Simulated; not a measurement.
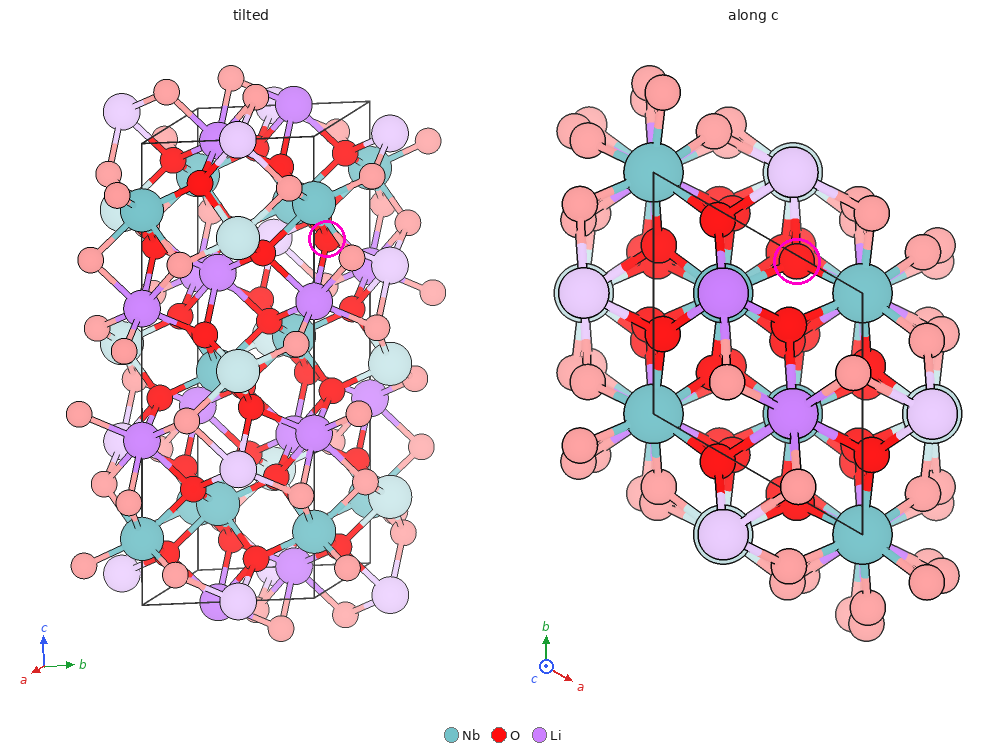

Drawn in the ball-and-stick manner and seen slightly off an axis and along the c axis. The drawn cell (a repeat of the simulation cell) is drawn as a box. Bonds that leave the box are completed with the atoms at their other ends, in fainter colours.

The composition is LiNbO$_{3}$.

> What lies around Li?

Six O in a distorted octahedral arrangement. Some metal-metal contacts may not be counted.

> Describe the circled atom and its bonds.

It is an oxygen atom, bonded to two Nb and two Li.

> What is the coordination of Nb?

Each Nb has six O in a distorted octahedral arrangement. Some metal-metal contacts may not be counted.

> Describe the bonded network.

With all bonds counted the structure is a three-dimensional framework. Leaving out the bonds to Li, what remains is NbO3 layers parallel to (001).

The structure was taken from a structure as deposited in the Crystallography Open Database. What is shown is the relaxed result from DFT LDA, scalar-relativistic, plane waves, PAW.

Run time: the LDA cell relaxation behind this (10 atoms in its input) needed 3 min (wall time) on 2 threads of AMD EPYC 9R45 (Zen 5), with a peak memory of 0.74 GiB. The host was shared, and the program was a development build.
